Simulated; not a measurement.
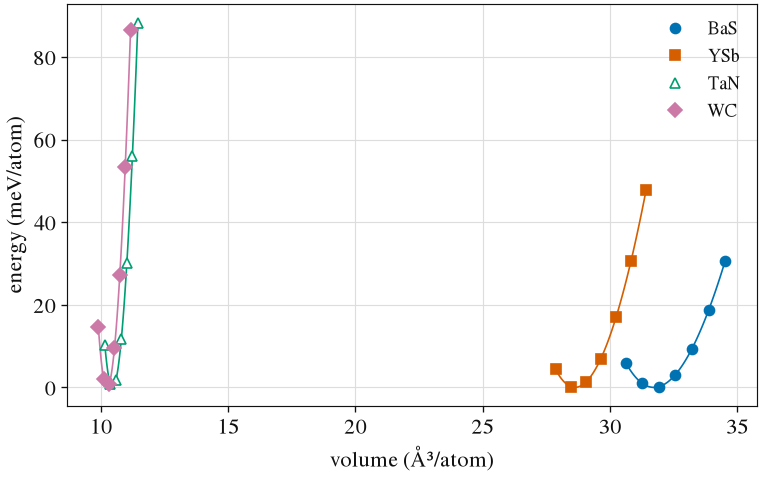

The picture above shows the energy against volume, with one curve for each compound, for BaS, TaN, WC and YSb (all in space group Fm-3m (No. 225)).

Computed with an electronic-structure code: all-electron LAPW DFT, no spin polarisation; energies at scaled volumes of the given cell, shape and fractions fixed, counted from the fit's minimum, third-order Birch-Murnaghan fit. Level: PBEsol.

- occupations: Fermi–Dirac
- smearing width: 0.05 eV
- potentials: all electron LAPW, scalar relativistic

Settings that differ: BaS: k mesh 7×7×7; YSb: k mesh 8×8×8; TaN: k mesh 10×10×10; WC: k mesh 10×10×10.

**Order the curves by fitted equilibrium volume, smallest first.**

WC 10.252, TaN 10.469, YSb 28.630, BaS 31.731 Å³/atom.

**Order the curves by fitted bulk modulus, smallest first.**

BaS 46.5, YSb 65.6, TaN 354.2, WC 388.8 GPa.

Cost: 4 timed runs behind this (PBEsol equation of state; inputs of 2 atoms) needed 37 s to 1.9 min of wall time each, on one thread of Arm Neoverse V1 or Intel Xeon Platinum 8375C (Ice Lake). The hosts were shared, so the times are rough. The program was a development build.
